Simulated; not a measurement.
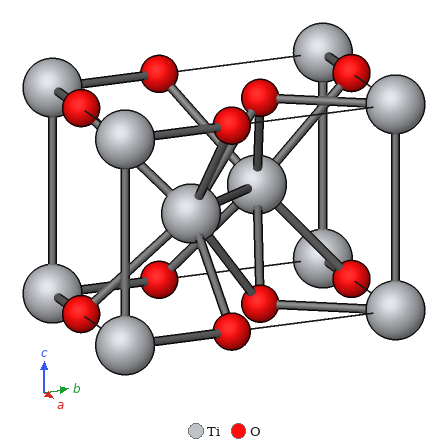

System: TiO, space group P-62m (No. 189). The picture shows the conventional cell.

The given structure:
```xyz
6
Lattice="4.9891 0.0000 0.0000 -2.4945 4.3207 0.0000 0.0000 0.0000 2.8733" Properties=species:S:1:pos:R:3 pbc="T T T"
Ti    2.4945    1.4402    1.4367
Ti    0.0000    2.8805    1.4367
Ti    0.0000    0.0000    0.0000
O     1.5106    2.6164    0.0000
O     1.9679    0.0000    0.0000
O    -0.9839    1.7043    0.0000
```

Method: volume and cell lengths of one structure relaxed by several density functionals; plane waves with PAW datasets, Γ-centred k mesh. All runs: no spin polarisation.

- occupations: Gaussian
- smearing width: 0.1 eV

The space group named is that of the starting cell.

Predict the volume by functional. The cases: PBE; PBEsol.

PBEsol gives 10.064 Å³/atom, PBE 10.445 Å³/atom.

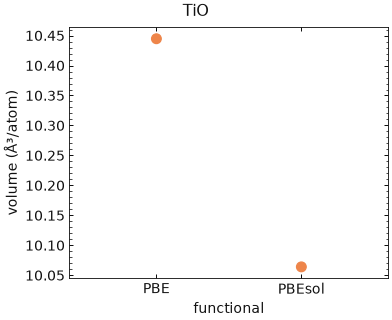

Caveats: no spin polarisation, a magnetic state may lie lower.

Of two of the runs behind this (inputs of 6 atoms), the shorter took 2.7 min of wall time and the longer 3.1 min, on 1 to 2 threads of Intel Xeon Platinum 8488C (Sapphire Rapids) or Intel Xeon at 2.5 GHz (Skylake/Cascade Lake). The hosts were shared, so the times are rough. The program was a development build.
